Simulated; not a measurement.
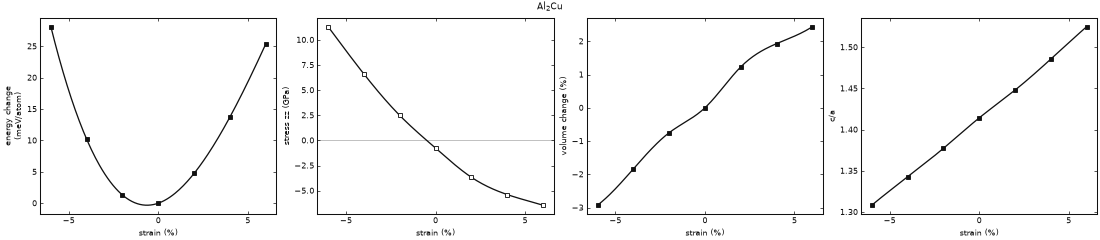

The picture above shows the energy change, stress zz, volume change and c/a against strain for Al₂Cu, space group Fm-3m (No. 225).

Starting cell:
```yaml
crystal:
  lattice:
    - [2.86707, 2.86707, 0.00000]
    - [-2.86707, 2.86707, 0.00000]
    - [0.00000, 0.00000, 5.73415]
  atoms:
    - { symbol: Al, position: [0.50000, 0.00000, 0.25000] }
    - { symbol: Al, position: [0.00000, 0.50000, 0.25000] }
    - { symbol: Al, position: [0.00000, 0.50000, 0.75000] }
    - { symbol: Al, position: [0.50000, 0.00000, 0.75000] }
    - { symbol: Cu, position: [0.00000, 0.00000, 0.50000] }
    - { symbol: Cu, position: [0.50000, 0.50000, 0.00000] }
```

Computed with an electronic-structure code: energy, stress and cell of a relaxed crystal along a series of strains, atoms and what the cell freedom names relaxed within the symmetry; stress is positive in compression; plane waves with PAW datasets, Γ-centred k mesh; energies extrapolated to zero smearing. Level: r2SCAN, no spin polarisation.

| setting | value |
| --- | --- |
| wave cutoff | 500 eV |
| k mesh | 10×10×6 |
| occupations | Gaussian |
| smearing width | 0.1 eV |
| strain kind | uniaxial along c |
| cell freedom | lengths a and b free, angles held |

> Does the undistorted structure sit at the bottom of the curve?

Yes: the energy rises on both sides of the starting structure, which is therefore a minimum along this path.

> What does the stress zz do across the range?

It falls from 11.31 GPa at strain −6 % to −6.45 GPa at 6 %, and changes sign near 0 %.

Limits of the calculation: given cell holds a small stress on this mesh.

Wall times with 6 atoms in the input: r2SCAN single point, 27 s on one thread of Intel Xeon at 2.7 GHz; r2SCAN cell relaxation (6 runs), 2.5 to 4.2 min each on one thread of AMD EPYC (Zen 3). Launch command: `dft run input.yaml --threads 1 --pin off --max-ram 2560MiB --backend cpu --events-out ev --progress --plain --runs-dir out`. Each time covers all that its run computed. The hosts were shared, and the program was a development build.
